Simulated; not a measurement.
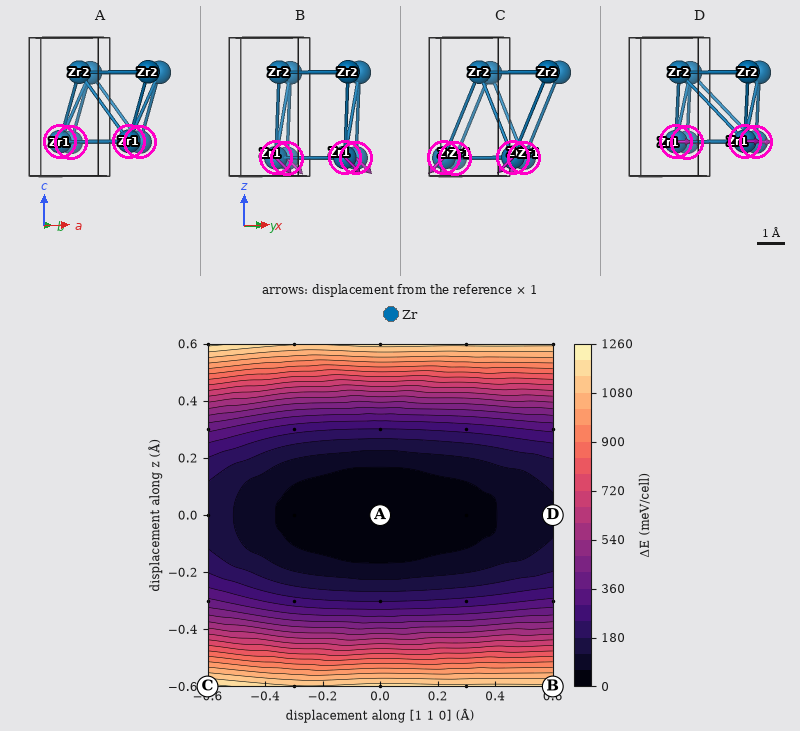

A scan of a crystal of Zr (P6_3/mmc): Zr1 (one in each cell of 2 atoms) is moved over the plane of the Cartesian directions [1 1 0] and z, all else fixed. The map is interpolated between the computed points (dots). The lettered frames are marked on it. The picture is a ball-and-stick view of the cell of the calculation, repeated 2 × 2 × 1 with one cell outlined, seen nearly along the normal of the scanned plane. The ringed atoms are those of the scanned coordinates. Purple arrows: displacements from the reference.

All numbers below come from an electronic-structure code, DFT PBE, scalar-relativistic, plane waves, PAW. (plane-wave cutoff 420 eV; k-point mesh 18 × 18 × 10; occupations gaussian; smearing width 0.15 eV; no spin polarisation). Energies (free energies at the smearing named) are counted from the cell as listed in its source, which wasn't relaxed.

**Where is the lowest point of the map, and what else does it tell?**

In pairs of (displacement along [1 1 0] (Å); displacement along z (Å)): the lowest computed point lies at (0.00, 0.00) (0 meV/cell), the highest at (−0.60, −0.60), (−0.60, 0.60) (1224 meV/cell).  Over the ranges scanned the energy rises more along the second axis, the displacement along z. The frames lie at A (0.00, 0.00): 0 meV/cell, B (0.60, −0.60): 1161 meV/cell, C (−0.60, −0.60): 1224 meV/cell, D (0.60, 0.00): 113 meV/cell.

Run times: 15 of the runs behind this (PBE single point; inputs of 2 atoms) needed 7.1 to 70 s of wall time each (median 49 s), on one thread of Arm Neoverse V1. Launch command: `dft run input.yaml --threads 1 --pin off --max-ram 2560MiB --backend cpu --events-out ev --progress --plain --runs-dir out`. The hosts were shared, and the program was a development build.
